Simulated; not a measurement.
# Single-point calculation of Al

The run: single-point calculation of Al (I4mm, 8 atoms in the cell). Method and program: DFT PBEsol+D3(BJ), scalar-relativistic, plane waves, PAW, no spin polarisation.

The structure derives from an entry of the Crystallography Open Database. It belongs to a series of runs on one base structure; here: atom 1 (Al) moved -0.067 A along Cartesian [0 1 0]. Figures and captions count atoms from 1; the log counts them from 0 in places.

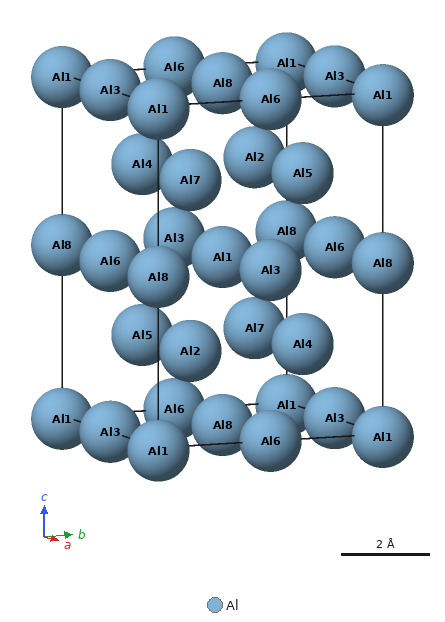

*The structure as given in the input (spheres-only view of the cell 2 times as large as that of the calculation, set on its symmetry axes, seen slightly off an axis; atoms are numbered from 1 in the order of the input). An atom can appear more than once, as a periodic image.*

**Input file**
```yaml
crystal:
  lattice:
    - [-3.962555228, 3.962555228, 0.0]
    - [-3.962555228, 0.0, 3.962555228]
    - [0.0, 3.962555228, 3.962555228]
  atoms:
    - { symbol: Al, position: [-0.0084162865, 0.0084162865, -0.0084162865] }
    - { symbol: Al, position: [0.5, 0.0, 0.0] }
    - { symbol: Al, position: [0.0, 0.5, 0.0] }
    - { symbol: Al, position: [0.0, 0.0, 0.5] }
    - { symbol: Al, position: [0.5, 0.5, 0.0] }
    - { symbol: Al, position: [0.5, 0.0, 0.5] }
    - { symbol: Al, position: [0.0, 0.5, 0.5] }
    - { symbol: Al, position: [0.5, 0.5, 0.5] }
basis:
  ecutwfc: 420
kpoints:
  mp_grid: { grid: [14, 14, 14] }
hamiltonian:
  xc: pbesol
  dispersion: d3bj
scf:
  occupations: { method: gaussian, width: 0.15 }
output:
  forces: true
  stress: true
  eigenvalues: true
  write_density: true
  write_potential: true
  elf: true
  volumetric_format: npy
```

Launched with:
```bash
dft run input.yaml --threads 1 --pin off --max-ram 2560MiB --backend cpu --events-out ev --progress --plain --runs-dir out
```

**The program's output**
```
Engine: dft, x86_64-unknown-linux-gnu
Pseudopotentials: kind: paw
Pseudopotential: Al, paw, valence charge 3, recommended cutoff 420 eV (normal), Al.paw
Functional definition: PBEsol
  exchange = pbesol_x
  correlation = pbesol_c
Crystal: 8 atoms, lattice volume = 124.439 Å³
Basis set: ecut = 420 eV, 2421 PW (Γ), exchange–correlation on 80×80×80 points (8 copies of the dense FFT grid, shifted against one another)
Bands: 20, of which v1, the nominal top of the filled ones, is band 12 counted from 1 (11 counted from 0)
Symmetry: 8 space group operations
Space group: I4mm (ITA 107), of the structure as read, at distance tolerance 5.0e-5 Å
k-points: 244 of 2744 (time reversal used)
Non-local potential: Al, projectors of the file, l = 0: 2, l = 1: 2, l = 2: 1
PAW form: soft (Blöchl's): semilocal exchange-correlation on the pseudo side does not see the compensation charge
PAW frozen core: Al, regenerated for the run's functional, and the local potential with it (the file was generated under x = pbe(κ = 0.804, μ = 0.2195149727645171), c = pbe(β = 0.06672455060314922))
PAW one-centre angular grid: Al, 110 points (default); XC on 64 Gauss nodes
Initial density: superposition of atomic densities (neutral atoms: chi_scale 0, normalization atom), corrected by the library's trained network
Initial wavefunctions: pseudopotential atomic-orbital guess
Functional: x = pbesol(κ = 0.804, μ = 0.12345679012345678), c = pbesol(β = 0.046)
SCF iter   1: F=—  HF=-4199.032065 eV  |F-HF|=—  |Δ(HF+E_count)|=         —  Δρ=8.19e-4  dr2=4.36e-4  ethr=1.77e-3  ⟨swp⟩=6.4  Hψ=27580  notcnv=0
preconditioner: auto → Kerker (q_TF=auto, 2.074 Å⁻¹)  [metal: Δε(μ)=0.005 eV  Ē_g=7.047 eV  σ=0.150 eV  W_gap=0.02  n_scr=14 (ndim 8)  ℏωp=16.3 eV  f_vac=0.000  D(μ)=3.35/eV (n_scr^D=14)]
SCF iter   2: F=—  HF=-4199.032261 eV  |F-HF|=—  |Δ(HF+E_count)|=   1.97e-4  Δρ=4.77e-4  dr2=1.62e-4  ethr=1.82e-6  ⟨swp⟩=1.9  Hψ=8465  notcnv=0  defer=3
SCF iter   3: F=—  HF=-4199.032276 eV  |F-HF|=—  |Δ(HF+E_count)|=   1.43e-5  Δρ=4.11e-5  dr2=1.75e-6  ethr=6.75e-7  ⟨swp⟩=1.0  Hψ=4383  notcnv=0  defer=3
SCF iter   4: F=—  HF=-4199.032359 eV  |F-HF|=—  |Δ(HF+E_count)|=   8.34e-5  Δρ=1.93e-5  dr2=3.08e-7  ethr=7.27e-9  ⟨swp⟩=1.4  Hψ=5238  notcnv=0  defer=3
iter 5 did not close the SCF: its close was put off for the readings that it lacked (scf_convergence_deferred on its scf_iter line)
SCF iter   5: F=-4199.032359 eV  HF=-4199.032359 eV  |F-HF|=6.34e-10  |Δ(HF+E_count)|=   8.75e-8  Δρ=1.83e-6  dr2=3.37e-9  ethr=1.28e-9  ⟨swp⟩=2.2  Hψ=7414  notcnv=0  defer=3
SCF iter   6: F=-4199.032359 eV  HF=-4199.032359 eV  |F-HF|=1.26e-10  |Δ(HF+E_count)|=  4.16e-10  Δρ=3.92e-7  dr2=2.24e-10  ethr=1.40e-11  ⟨swp⟩=7.4  Hψ=24141  notcnv=0
SCF 1 converged in 6 iterations: F = -4199.032359 eV  dr2 = 2.24e-10
  greatest PAW one-centre occupation: 0.450 electrons in one spin orbital (limit 2), on the Al atom at site 0 (counted from 0), in its partial waves of l = 0
```

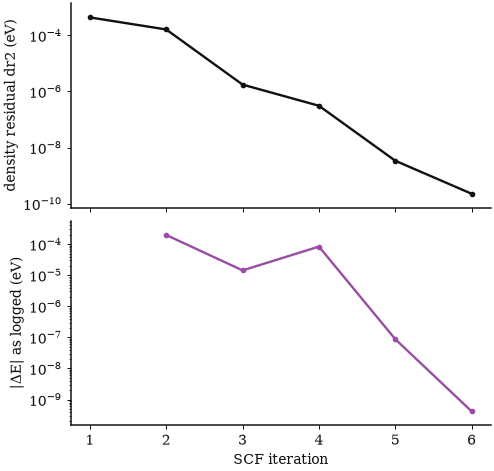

*Convergence of the self-consistent field: density residual dr2 and size of the energy change against the SCF iteration.*

The residual falls at every step.

```
SCF converged after 6 iterations
Free energy (F): -4199.032359 eV
Harris-Foulkes:  -4199.032359 eV  (|F-HF|=1.26e-10)
Internal energy: -4198.994699 eV  (E = F + TS)
E sigma→0 (E₀):  -4199.013529 eV
Entropy (-TS):   -0.037660 eV (-4.708 meV/atom)
Fermi energy:    8.512891 eV
--- Per-component energies (eV) ---
  E_band       = 94.192717
  E_kinetic    = 190.055234
  E_local      = 85.249293  (includes V_loc(G=0)·N_el)
  E_nonlocal   = 83.902560
  E_hartree    = 0.970895
  E_xc         = -318.381395
  E_vxc        = -237.303303  (∫ρ·V_xc dr)
  E_paw        = -3638.516716  (= ΣΔE_a)
  E_vpaw       = -29.652814  (= ΣTr[D̂ρ^β])
  E_aug_tail   = -0.000019  (compensation charges beyond the density's cutoff)
  E_ewald      = -599.730415
  E_disp       = -2.697248  (pairwise vdW)
  E_core_change = 0.153112  (= ΣΔE_core)
  E_smearing   = -0.037660  (= −TS)
  E_closure    = 0.000000  (closes the sum)
  Σ components = -4199.032359   (vs F -4199.032359, Δ=0.00e0)
--- Forces (eV/Å), atoms counted from 1 ---
  atom   1  Al     0.00000000     0.37176209     0.00000000
  atom   2  Al     0.11098875    -0.09958387    -0.00000000
  atom   3  Al    -0.00000000     0.01944516     0.00000000
  atom   4  Al     0.00000000    -0.09958387    -0.11098875
  atom   5  Al     0.00000000    -0.09958387     0.11098875
  atom   6  Al    -0.00000000     0.01944516    -0.00000000
  atom   7  Al    -0.11098875    -0.09958387    -0.00000000
  atom   8  Al     0.00000000    -0.01231696     0.00000000
  max |Σ_I F_I| component: 1.92e-8 eV/Å
--- Stress (GPa, compression-positive) ---
        0.044302      -0.000000       0.000000
       -0.000000       0.056296       0.000000
        0.000000       0.000000       0.044302
  P = ⅓ Tr σ = 0.0483 GPa (0.483 kbar)
--- Band table (eV; the first three rows and the last of 244) ---
  k-point 0: bands = ["-3.0255", "3.6692", "3.6822", "3.6822", "3.6850", "4.0540", "4.0542", "4.0542", "4.0662", "5.4557", "5.4557", "5.4570", "6.8816", "6.8826", "6.8855", "13.7495", "13.7495", "13.7535", "14.3742", "14.3754"]
  k-point 1: bands = ["-2.9894", "2.9179", "3.5165", "3.5312", "3.5480", "4.2562", "4.2725", "4.2879", "4.8808", "5.2343", "5.2452", "5.2582", "7.1465", "7.1585", "7.1723", "13.0928", "13.1170", "13.1440", "14.4027", "14.4080"]
  k-point 2: bands = ["-2.8814", "2.0617", "3.3189", "3.3356", "3.3534", "4.6496", "4.6638", "4.6845", "4.8267", "4.8459", "4.8593", "5.9262", "7.7420", "7.7586", "7.7769", "12.1733", "12.1959", "12.2202", "14.4932", "14.4985"]
  k-point 243: bands = ["-0.7364", "-0.6485", "1.6006", "1.6006", "1.6012", "1.6025", "7.5391", "7.5391", "7.6455", "7.6455", "8.5555", "8.5593", "9.7402", "9.7427", "9.7427", "9.7430", "9.9475", "9.9529", "11.4307", "11.4316"]
```

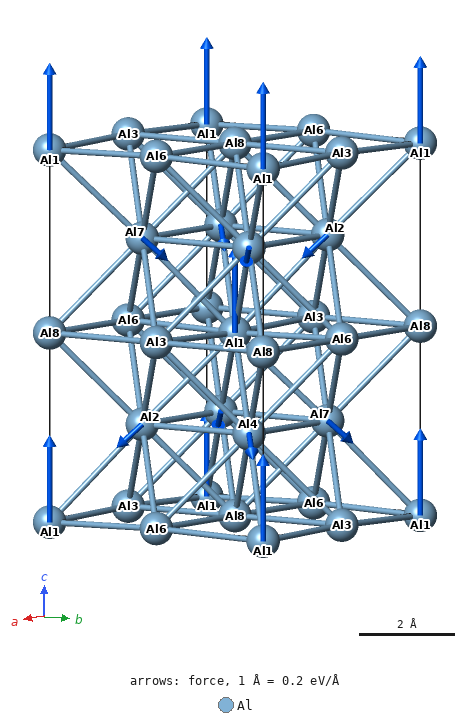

*Forces on the atoms as blue arrows (ball-and-stick view of the cell 2 times as large as that of the calculation, set on its symmetry axes, seen at an oblique angle; atoms are numbered from 1 in the order of the input); the smallest are left out.*

The largest act on Al1 (0.37 eV/Å); Al2, Al4, Al5, Al7 (0.15 eV/Å). The geometry is not a stationary point of this energy.

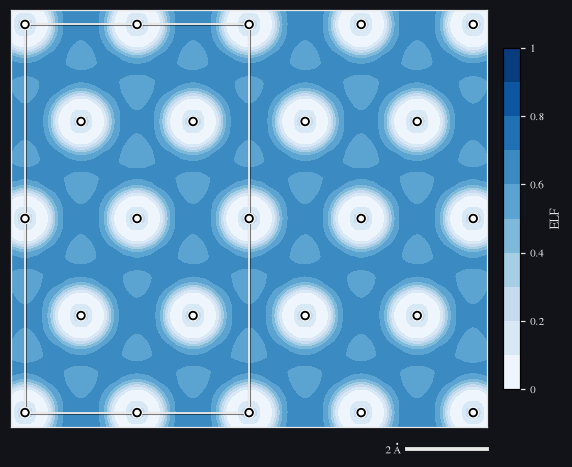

*ELF on the (101) plane of the conventional cell. Circles mark the nuclei in the plane (Al).*

Atoms in the plane: Al. Al–Al (2.80 Å): the ELF peaks at about 0.65 between the atoms. The plotted fields are those of the smooth pseudo-waves, so they aren't physical inside the PAW spheres.

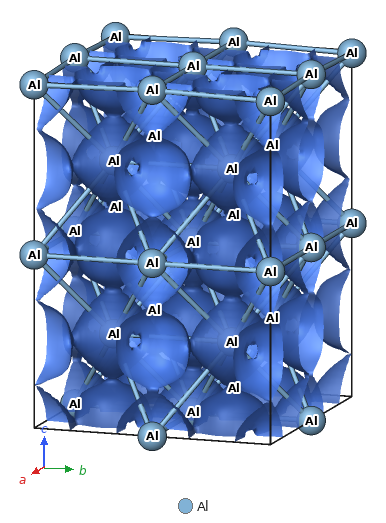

*Isosurface of the electron localisation function at 0.5 (blue), seen slightly off an axis. Core shells and regions of very low density are left out. Sticks mark near contacts. The outline is the cell set on symmetry axes.*

Profiles from the grid: Al–Al (2.76 Å): the ELF peaks at about 0.65 between the atoms. Al–Al (2.80 Å): the ELF peaks at about 0.65 between the atoms.

**Summary**

| quantity | value |
| --- | --- |
| outcome | converged |
| space group (tolerance 0.01 Å) | I4mm (107) |
| electrons treated | 24 |
| free energy | −4199.0324 eV |
| Fermi energy | 8.513 eV |
| gap on the k-point mesh | none (metallic) |
| pressure | 0.05 GPa |
| largest force (length of the vector) | 0.372 eV/Å |
| hardware | 1 thread of Intel Xeon (Granite Rapids), 32 GiB of memory available, shared host |
| wall time | 24 s |
| peak memory | 0.79 GiB |
